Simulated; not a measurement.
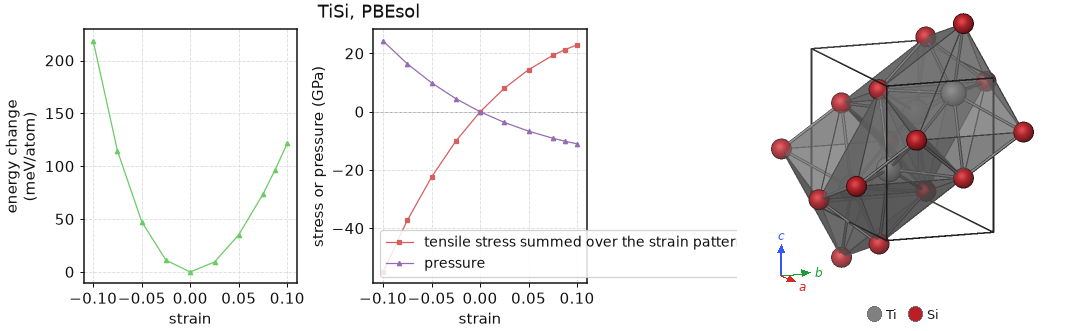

Plotted: energy change, tensile stress summed over the strain pattern and pressure against strain for TiSi, space group Pnma (No. 62). The cell is drawn beside the plot.

Cell as given: a = 6.452 Å, b = 3.622 Å, c = 4.964 Å, α = 90.00°, β = 90.00°, γ = 90.00°; 8 atoms.

Method: homogeneous strain of a crystal along one Voigt pattern with engineering shear, fractional coordinates fixed, by plane-wave density functional theory with PAW datasets, free energies less that of the undisturbed cell, pressure positive in compression; scalar-relativistic. Level: PBEsol, no spin polarisation.

- wave cutoff: 420 eV
- k mesh: 6×12×8
- occupations: Gaussian
- smearing width: 0.15 eV
- k shift: (0, 0, 0) (mesh steps)
- start: relaxed
- strain pattern: (0, 0, 1, 0, 0, 0) (xx yy zz yz xz xy with engineering shear)

Give the values behind the plot as a table.

| strain | energy change (meV/atom) | tensile stress summed over the strain pattern (GPa) | pressure (GPa) |
| --- | --- | --- | --- |
| −0.1000 | 218 | −55.0 | 24.3 |
| −0.0750 | 115 | −37.3 | 16.5 |
| −0.0500 | 47 | −22.4 | 9.9 |
| −0.0250 | 11 | −10.1 | 4.5 |
| 0.0000 | 0 | 0.0 | 0.0 |
| 0.0250 | 9 | 8.1 | −3.7 |
| 0.0500 | 35 | 14.4 | −6.7 |
| 0.0750 | 74 | 19.3 | −9.1 |
| 0.0875 | 97 | 21.3 | −10.1 |
| 0.1000 | 122 | 23.0 | −11.0 |

Time and hardware: 10 of the runs behind this (PBEsol single point; inputs of 8 atoms) took 21 to 44 s of wall time each (median 35 s), on 2 threads of Arm Neoverse N1 or Intel Xeon Platinum 8259CL (Skylake/Cascade Lake). Launch command: `dft run input.yaml --threads 2 --pin off --max-ram 5120MiB --backend cpu --events-out ev --progress --plain --runs-dir out`. The hosts were shared, so the times are rough. The program was a development build.
